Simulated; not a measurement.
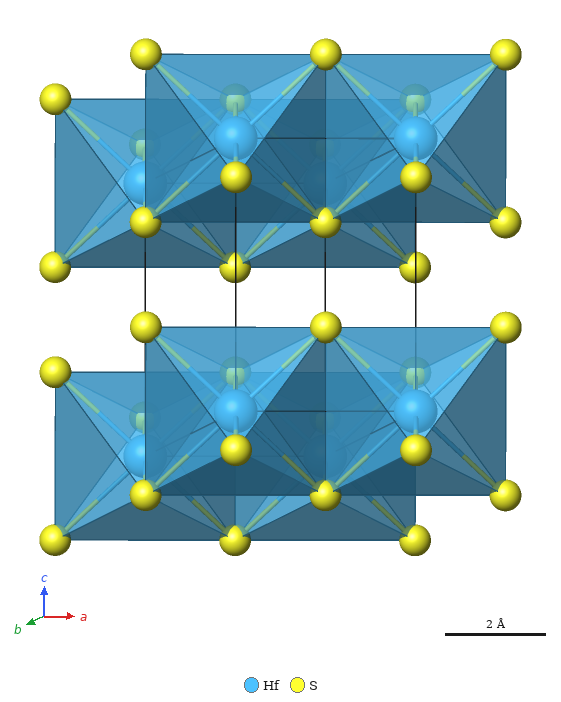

The structure as given in the input (polyhedral view of the cell of the calculation, seen at an oblique angle; polyhedra are completed across the faces of the cell).

## Single-point calculation, with input and output: HfS₂

- system: HfS₂ (P-3m1, 3 atoms in the cell)
- method: DFT, PBE, dispersion d3bj, plane waves, PAW, Ueff = 4 eV on S f

The structure derives from a Materials Project entry.

## Input
```yaml
crystal:
  lattice:
    - [3.6058628441, 0.0, 0.0]
    - [-1.8029314221, 3.1227688256, 0.0]
    - [0.0, 0.0, 5.7126838711]
  atoms:
    - { symbol: Hf, position: [0.0, 0.0, 0.0] }
    - { symbol: S, position: [0.6666666667, 0.3333333333, 0.7476059866] }
    - { symbol: S, position: [0.3333333333, 0.6666666667, 0.2523940134] }
basis:
  ecutwfc: 420
kpoints:
  mp_grid: { grid: [12, 12, 6] }
hamiltonian:
  xc: pbe
  dispersion: d3bj
  hubbard: { sites: [{ species: S, l: f, u_eff: 4.0 }] }
scf:
  occupations: { method: gaussian, width: 0.05 }
  max_iter: 50
output:
  forces: true
  eigenvalues: true
  stress: true
```

Run as:
```bash
dft run input.yaml --threads 1 --pin off --max-ram 2560MiB --backend cpu --events-out ev --progress --plain --runs-dir out
```

## The program's output
```
Error: inconsistent input (hamiltonian.hubbard.sites[].l, hamiltonian.hubbard.sites[].shell): the file of S doesn't list 4f, and it can't be added: PBE doesn't bind the shell 4f of the free atom, whose level lies at +1.13 eV. Type an atom or ion with it (hamiltonian.pseudopotentials.projection_atoms), take another file or name another shell
```

## Outcome

| quantity | value |
| --- | --- |
| outcome | refused by the program |
| space group (tolerance 0.01 Å) | P-3m1 (164) |
| hardware | 1 thread of AMD EPYC (Zen 5), 32 GiB of memory available, shared host |

A setting was made wrong on purpose: a U on a shell that isn't there (`hamiltonian.hubbard`). The program refused the input: “inconsistent input (hamiltonian.hubbard.sites[].l, hamiltonian.hubbard.sites[].shell): the file of S doesn't list 4f, and it can't be added: PBE doesn't bind the shell 4f of the free atom, whose level lies at +1.13 eV …”

The run behind this (3 atoms in its input) lasted 0.07 s of wall time on one thread of AMD EPYC 9R45 (Zen 5). The machine was shared, and the program was a development build.
